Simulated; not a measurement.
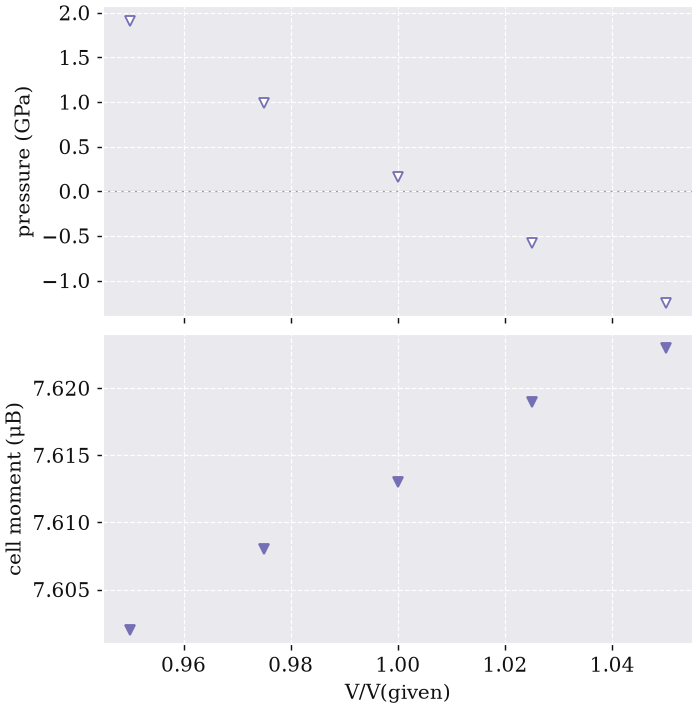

The plot gives the computed pressure and cell moment against V/V(given) for Gd, space group Im-3m (No. 229).

Cell as given: a = 3.507 Å, b = 3.507 Å, c = 3.507 Å, α = 109.47°, β = 109.47°, γ = 109.47°; 1 atom.

Calculation: periodic Kohn-Sham DFT of a crystal at fixed atoms, scaled to the stated factor times the given cell; pressure positive in compression. Level: PBE, collinear spin. The state reached is ferromagnetic.

- method: frozen-core PAW
- relativity: scalar
- k mesh: 14×14×14
- occupations: Fermi–Dirac
- smearing width: 0.08 eV
- wave cutoff: 420 eV
- PAW set: soft_2

V(given) is 33.22 Å³/atom.

Give the values behind the plot as a table.

```tsv
V/V(given)	pressure (GPa)	cell moment (μB)
0.950	1.913	7.602
0.975	0.986	7.608
1.000	0.158	7.613
1.025	-0.584	7.619
1.050	-1.247	7.623
```

Keep in mind: no spin-orbit coupling on heavy atoms; open f shell, the state may not be the lowest.

Time and hardware: 5 timed runs behind this needed 11 to 19 s of wall time each (median 13 s), on one thread (processor not recorded). The program was a development build.
